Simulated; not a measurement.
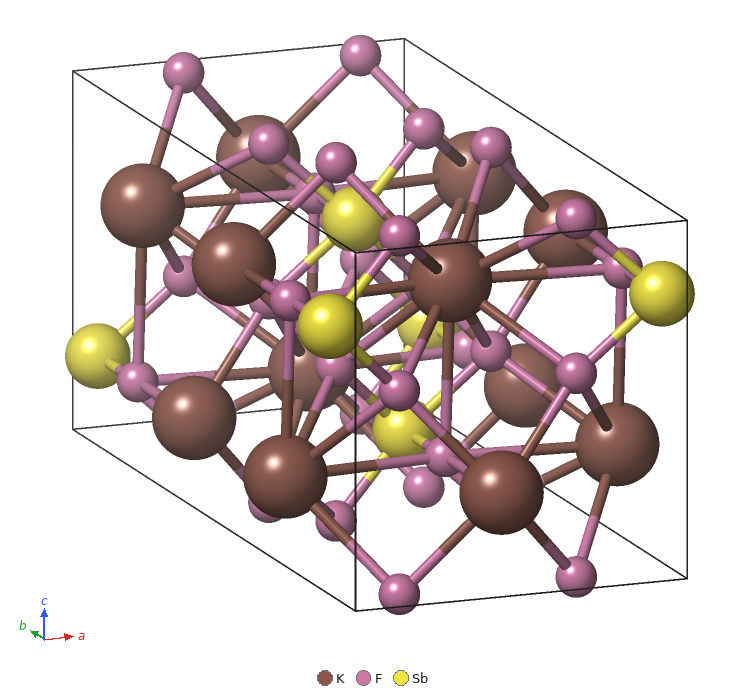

An orthographic ball-and-stick view of the structure, slightly off an axis. The parallelepiped is the conventional unit cell. Cell: a = 6.31 Å, b = 13.80 Å, c = 6.56 Å, α = 90.00°, β = 90.00°, γ = 90.00°.

The structure is a structure as deposited in the Crystallography Open Database, scaled to 102.3 % of the listed volume; no relaxation was done. The program was used for an electronic-structure calculation on it.

What can be read from this drawing?

This is K$_{2}$SbF$_{5}$. Its lattice is base-centred orthorhombic, its space group Cmcm (No. 63). Content of the cell: 8 K, 4 Sb, 20 F (Z = 4). Within bonding distance, the neighbour counts come to K 5 to 12 (mean 8.5), Sb 5 and F 4 to 6 (mean 4.4).

All computed values are from DFT, PAW plane waves, r2SCAN. Settings: wavefunction cutoff 500 eV, k-points about 0.24 Å⁻¹ apart, Fermi-Dirac smearing of 0.1 eV, no spin polarisation.

Is it conducting or gapped at this level?

An insulator at this level, with a gap of 5.31 eV on the k-mesh.

Predict the Bader charges.

K +0.91 e; Sb +2.19 e; F -0.81 to -0.77 e.

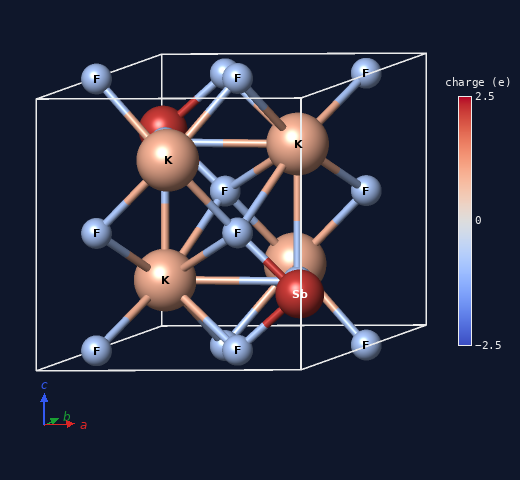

The atoms coloured by those charges. The run's cell of 16 atoms is drawn, so axes and origin can differ from the first picture.

Do the forces and the stress vanish for this geometry?

No. The largest force is 0.53 eV/Å. The pressure is -0.3 GPa, so the cell would contract.

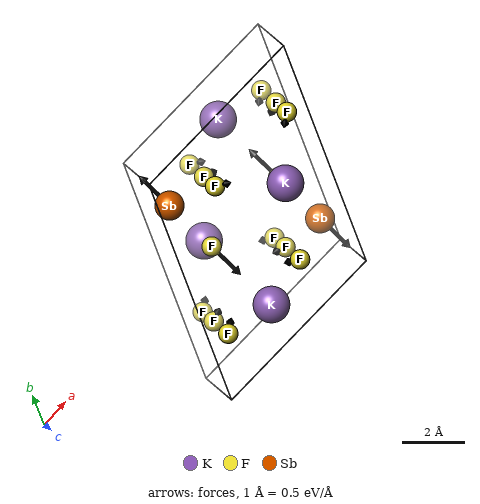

The forces as arrows. The run's cell of 16 atoms is drawn, so axes and origin can differ from the first picture.

Run time: the run behind this (16 atoms in its input) needed 2.5 min on one thread of Intel Xeon 6975P-C (Granite Rapids), with a peak memory of 1.5 GiB. The command was `dft run input.yaml --threads 1 --pin off --max-ram 2560MiB --backend cpu --events-out ev --progress --plain --runs-dir out`. The host was shared, and the program was a development build.
